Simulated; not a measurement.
# Calculations on GePt

## 1. Relaxation

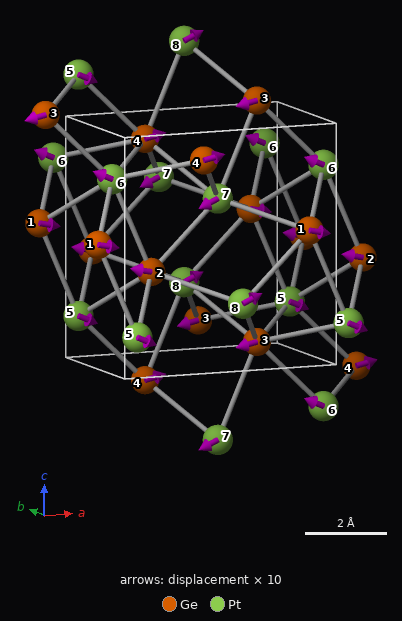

This is a relaxation of a crystal of GePt (set up in Pnma). The starting structure is drawn; purple arrows show the displacements, 10 times their true length.

Style: ball-and-stick. Shown: the cell of the calculation, slightly off an axis.

Level of theory: DFT PBEsol, scalar-relativistic, plane waves, PAW.

The input:
```yaml
crystal:
  lattice:
    - [5.732, 0.0, 0.0]
    - [0.0, 3.701, 0.0]
    - [0.0, 0.0, 6.088]
  atoms:
    - { symbol: Ge, position: [0.805, 0.75, 0.59] }
    - { symbol: Ge, position: [0.195, 0.25, 0.41] }
    - { symbol: Ge, position: [0.695, 0.25, 0.09] }
    - { symbol: Ge, position: [0.305, 0.75, 0.91] }
    - { symbol: Pt, position: [0.99, 0.75, 0.195] }
    - { symbol: Pt, position: [0.01, 0.25, 0.805] }
    - { symbol: Pt, position: [0.51, 0.25, 0.695] }
    - { symbol: Pt, position: [0.49, 0.75, 0.305] }
basis:
  ecutwfc: 420
kpoints:
  mp_grid: { grid: [6, 10, 6] }
hamiltonian:
  xc: pbesol
scf:
  occupations: { method: gaussian, width: 0.1 }
output:
  forces: true
  stress: true
  eigenvalues: true
  write_density: true
  write_potential: true
  elf: true
  volumetric_format: npy
relax:
  adjacent_minimum: "off"
  f_tol: 0.005
  max_steps: 80
  cell: { stress_tol: 0.05 }
```

Run as
```bash
dft run input.yaml --threads 2 --pin off --max-ram 5120MiB --backend cpu --events-out ev --progress --plain --runs-dir out
```

### What did the optimiser do to the structure, and how much energy did it gain?

The largest moves relative to the cell, 0.060 Å, are those of Ge1, Ge2, Ge3 and Ge4. Ge1 goes roughly along [3 0 −1]. Largest moves by element: Ge 0.060 Å, Pt 0.058 Å. Cell: a 5.732 → 5.741 Å (+0.2 %), b 3.701 → 3.700 Å (0.0 %), c 6.088 → 6.092 Å (+0.1 %). Volume +0.2 %. Near-neighbour distances that change, for instance: Ge1–Pt7 2.587 → 2.660 Å, Ge1–Pt6 2.553 → 2.524 Å, Ge1–Pt8 2.504 → 2.486 Å, Ge1–Pt5 2.628 → 2.639 Å. Bond angles that change, for instance: Ge1–Pt6–Ge4 161.1° → 157.3°, Pt5–Ge3–Pt5 91.3° → 88.1°, Ge4–Pt6–Ge4 91.3° → 88.1°. The space group stays Pnma (No. 62). After 5 accepted moves (6 points after the start) the energy has fallen by 8.6 meV per atom. The largest force component goes from 0.36 to 0.00085 eV/Å. The pressure goes from 0.92 to 0.00 GPa. The SCF was repeated once at an unchanged geometry on a basis and grid sized afresh for the cell, which shifted the energy by less than 0.05 meV per atom at most. The run took 2.5 min on 2 threads of Intel(R) Xeon(R) Platinum 8488C (Sapphire Rapids), with other jobs on the host, peak memory 0.99 GiB.

## 2. Relaxation

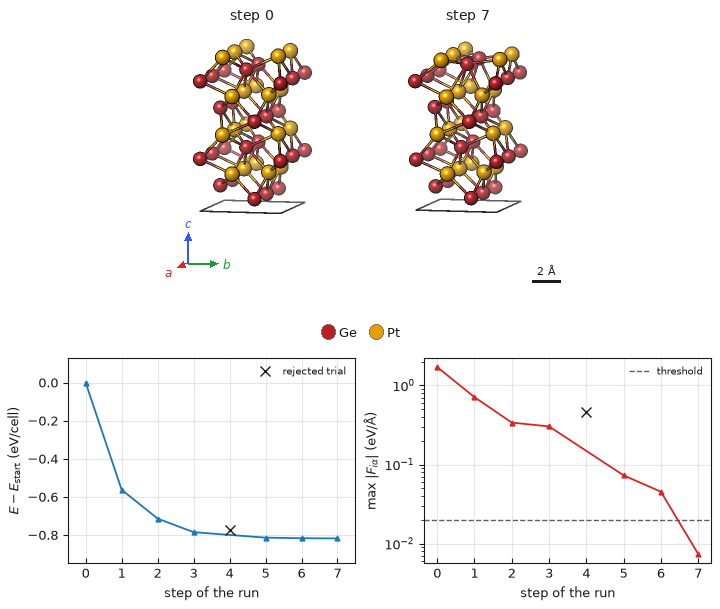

First and last geometry of a relaxation of a slab of composition GePt (cut from the Pnma phase), with the history of the run. The picture is a ball-and-stick view of the 2 × 1 repeat of the cell, outlined in the plane, without the vacuum (origin shifted), seen slightly off an axis.

Case: (1 0 0) slab, atoms relaxed. The slab is the (1 0 0) face of GePt.

The calculation used DFT PBEsol, scalar-relativistic, plane waves, PAW.

Input
```yaml
crystal:
  lattice:
    - [3.7003360032, 0.0, 0.0]
    - [0.0, 6.0924386789, 0.0]
    - [0.0, 0.0, 25.4244479551]
  atoms:
    - { symbol: Ge, position: [0.75, 0.5880228863, 0.2949916558] }
    - { symbol: Ge, position: [0.25, 0.0880228863, 0.3244164221] }
    - { symbol: Pt, position: [0.25, 0.6911593652, 0.3659808625] }
    - { symbol: Pt, position: [0.75, 0.3088406348, 0.3663224976] }
    - { symbol: Ge, position: [0.75, 0.9119771137, 0.407886938] }
    - { symbol: Ge, position: [0.25, 0.4119771137, 0.4373117043] }
    - { symbol: Pt, position: [0.25, 0.8088406348, 0.4788761447] }
    - { symbol: Pt, position: [0.75, 0.1911593652, 0.4792177798] }
    - { symbol: Ge, position: [0.75, 0.5880228863, 0.5207822202] }
    - { symbol: Ge, position: [0.25, 0.0880228863, 0.5502069865] }
    - { symbol: Pt, position: [0.25, 0.6911593652, 0.5917714269] }
    - { symbol: Pt, position: [0.75, 0.3088406348, 0.592113062] }
    - { symbol: Ge, position: [0.75, 0.9119771137, 0.6336775024] }
    - { symbol: Ge, position: [0.25, 0.4119771137, 0.6631022687] }
    - { symbol: Pt, position: [0.25, 0.8088406348, 0.7046667091] }
    - { symbol: Pt, position: [0.75, 0.1911593652, 0.7050083442] }
basis:
  ecutwfc: 420
kpoints:
  mp_grid: { grid: [9, 6, 1] }
hamiltonian:
  xc: pbesol
scf:
  occupations: { method: gaussian, width: 0.1 }
output:
  forces: true
  eigenvalues: true
  write_density: true
  write_potential: true
  elf: true
  volumetric_format: npy
relax:
  adjacent_minimum: "off"
  f_tol: 0.02
  max_steps: 60
efield:
  axis: 3
  dipole_correction: true
  ramp_width: 0.04
```

Command:
```bash
dft run input.yaml --threads 2 --pin off --max-ram 5120MiB --backend cpu --events-out ev --progress --plain --runs-dir out
```

Q: What do the curves and the structures tell?

A: It converged. The largest move relative to the layer's centre is that of Ge14, 0.57 Å at 40° to the normal (+c side). Largest moves by element: Ge 0.57 Å, Pt 0.48 Å. The lattice vectors keep their values. Near-neighbour distances that change, for instance: Pt12–Ge14 2.660 → 3.145 Å, Ge13–Pt15 2.660 → 2.420 Å, Ge14–Pt15 2.639 → 2.501 Å, Pt11–Ge13 2.524 → 2.624 Å. Bond angles that change, for instance: Pt12–Ge14–Pt16 132.1° → 110.8°, Ge10–Pt11–Ge14 156.8° → 137.2°, Ge13–Pt16–Ge14 93.3° → 112.0°. The energy falls by 0.818 eV per cell of the calculation in 6 accepted moves (7 points after the start). Largest force component: 1.7 eV/Å at the start, 0.0074 eV/Å at the end. The line search rejected the trial step at point 4 of the run, counted from 0.

```json
{"step": "0", "E − E(0), meV/atom": "0.00", "largest force component, eV/Å": "1.7034", "note": ""}
{"step": "1", "E − E(0), meV/atom": "-35.14", "largest force component, eV/Å": "0.7101", "note": ""}
{"step": "2", "E − E(0), meV/atom": "-44.59", "largest force component, eV/Å": "0.3388", "note": ""}
{"step": "3", "E − E(0), meV/atom": "-49.05", "largest force component, eV/Å": "0.3032", "note": ""}
{"step": "4", "E − E(0), meV/atom": "-48.37", "largest force component, eV/Å": "0.4654", "note": "rejected"}
{"step": "5", "E − E(0), meV/atom": "-50.84", "largest force component, eV/Å": "0.0730", "note": ""}
{"step": "6", "E − E(0), meV/atom": "-51.04", "largest force component, eV/Å": "0.0453", "note": ""}
{"step": "7", "E − E(0), meV/atom": "-51.10", "largest force component, eV/Å": "0.0074", "note": ""}
```

## 3. A change

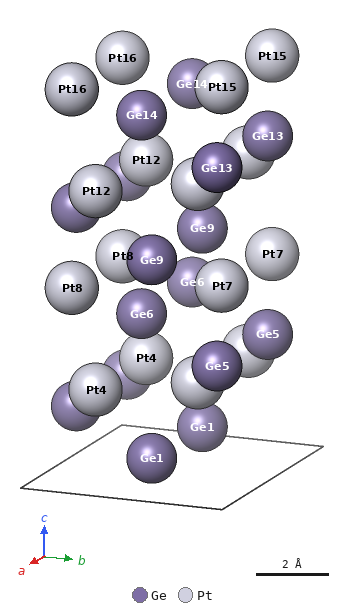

Reference structure: a (1 0 0) slab of GePt as cut from the relaxed bulk. Style: spheres-only. Shown: the 2 × 1 repeat of the cell, outlined in the plane, without the vacuum, slightly off an axis.

These are results of an electronic-structure code, DFT PBEsol, scalar-relativistic, plane waves, PAW, not measurements. Settings: plane-wave cutoff 420 eV; occupations gaussian; smearing width 0.1 eV; no spin polarisation. The k-mesh is chosen for each cell (9×6×6, 9×6×1).

Change: The atoms of the slab are relaxed at the bulk's in-plane cell.

Q: What is the effect?

A: The surface energy (mean of the two faces) falls from 1.82 to 1.53 J/m². The top spacing, between the Pt2 and Ge planes, goes from 1.06 to 0.40 Å (−62.0 %), the bottom one (Ge to Ge) from 0.75 to 0.58 Å (−22.0 %). The top plane rumples by 0.04 Å. The lattice vectors keep their values. A Ge atom moves most relative to the layer's centre: 0.57 Å at 40° to the normal (+c side). Largest moves by element: Ge 0.57 Å, Pt 0.48 Å. Some distances before and after: Ge–Pt 2.660 → 2.420 to 3.145 Å, Ge–Pt 2.639 → 2.501 to 2.693 Å, Ge–Pt 2.524 → 2.428 to 2.624 Å, Ge–Pt 2.486 → 2.476 to 2.554 Å.

Drawn alike, the variant:

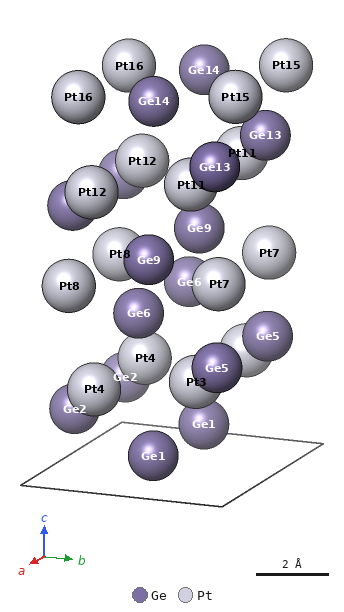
